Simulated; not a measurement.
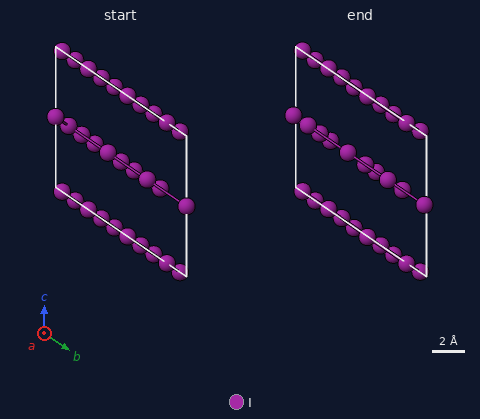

The structure of a defect cell of composition I before (left) and after (right) a relaxation, at one scale.

Style: ball-and-stick. Shown: the cell of the calculation (origin shifted), along the a axis.

Case: I vacancy, atoms relaxed.

Computed with DFT PBE+D3(BJ), scalar-relativistic, plane waves, PAW.

The input:
```yaml
crystal:
  lattice:
    - [4.5225936229, -9.0346215165, 0.0]
    - [-9.0451872457, -4.5173107582, 0.0]
    - [2.2612968114, 6.7759661373, -7.4025440439]
  atoms:
    - { symbol: I, position: [0.85, 0.55, 0.5] }
    - { symbol: I, position: [0.75, 0.25, 0.5] }
    - { symbol: I, position: [0.9, 0.7, 0.0] }
    - { symbol: I, position: [0.8, 0.4, 0.0] }
    - { symbol: I, position: [0.7, 0.1, 0.0] }
    - { symbol: I, position: [0.65, 0.95, 0.5] }
    - { symbol: I, position: [0.55, 0.65, 0.5] }
    - { symbol: I, position: [0.45, 0.35, 0.5] }
    - { symbol: I, position: [0.35, 0.05, 0.5] }
    - { symbol: I, position: [0.6, 0.8, 0.0] }
    - { symbol: I, position: [0.5, 0.5, 0.0] }
    - { symbol: I, position: [0.4, 0.2, 0.0] }
    - { symbol: I, position: [0.25, 0.75, 0.5] }
    - { symbol: I, position: [0.15, 0.45, 0.5] }
    - { symbol: I, position: [0.05, 0.15, 0.5] }
    - { symbol: I, position: [0.3, 0.9, 0.0] }
    - { symbol: I, position: [0.2, 0.6, 0.0] }
    - { symbol: I, position: [0.1, 0.3, 0.0] }
    - { symbol: I, position: [0.0, 0.0, 0.0] }
basis:
  ecutwfc: 420
kpoints:
  mp_grid: { grid: [4, 4, 4] }
hamiltonian:
  xc: pbe
  dispersion: d3bj
scf:
  occupations: { method: gaussian, width: 0.1 }
output:
  forces: true
  stress: true
  eigenvalues: true
  write_density: true
  write_potential: true
  elf: true
  volumetric_format: npy
relax:
  adjacent_minimum: "off"
  f_tol: 0.02
  max_steps: 50
```

Command:
```bash
dft run input.yaml --threads 4 --pin off --max-ram 9216MiB --backend cpu --events-out ev --progress --plain --runs-dir out
```

### Summarise the run.

The run was cut off at its time limit before the relaxation converged, so the last structure is only a point on the way. The largest moves, 0.33 Å, are those of I2 and I14. I14 goes roughly along +b. The cell stays as it was. Near-neighbour distances that change, for instance: I14–I15 3.196 → 3.689 Å, I6–I9 3.196 → 3.685 Å, I1–I14 3.196 → 2.944 Å, I1–I7 3.196 → 3.003 Å. Bond angles that change, for instance: I1–I14–I8 180.0° → 172.9°, I8–I14–I13 90.1° → 95.9°. Over 3 accepted moves (4 points after the start) the energy falls by 0.745 eV per cell of the calculation. The largest force component goes from 0.74 to 0.11 eV/Å. The line search rejected the trial step at point 3 of the run, counted from 0. The run took 5.7 min on 4 threads of Intel(R) Xeon(R) Platinum 8259CL CPU @ 2.50GHz (Skylake/Cascade Lake), on a shared host, peak memory 4.3 GiB.
